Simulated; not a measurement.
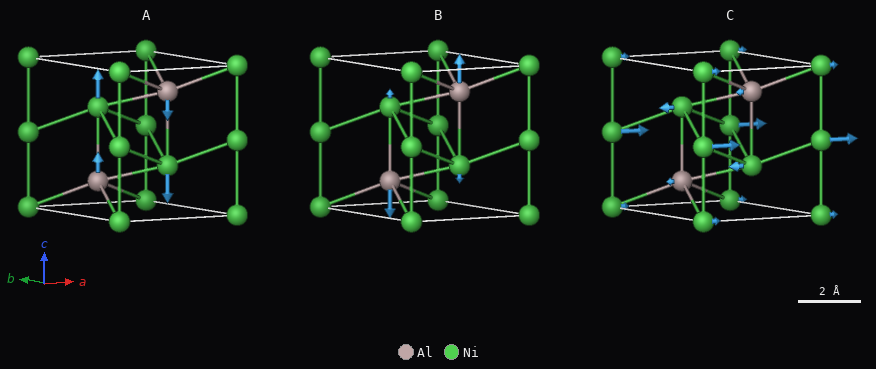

Modes of crystalline AlNi2, space group P-3m1 (No. 164), at the zone centre (one member of each degenerate set). The blue arrows are the displacements of the atoms (eigenvector over the root of the mass), of arbitrary overall length and sign. A ball-and-stick model of the cell of the calculation, seen from a free direction.

These are results of DFT PBE, scalar-relativistic, plane waves, PAW, not measurements.

The frequencies depend somewhat on the k-mesh and the smearing.

> Which are infrared-active and which Raman-active?

A is A₁g, Raman-active by symmetry (123 cm⁻¹). B is A₁g, Raman-active by symmetry (316 cm⁻¹). C is E_u, infrared-active by symmetry (224 cm⁻¹). The crystal has a centre of inversion, so no mode is both. In a metal the free carriers screen the infrared response.

Timing: the PBE phonon run behind this needed 9.9 min (wall time) on 2 threads of Arm Neoverse V2, with a peak memory of 3.2 GiB. The host was shared, and the program was a development build.
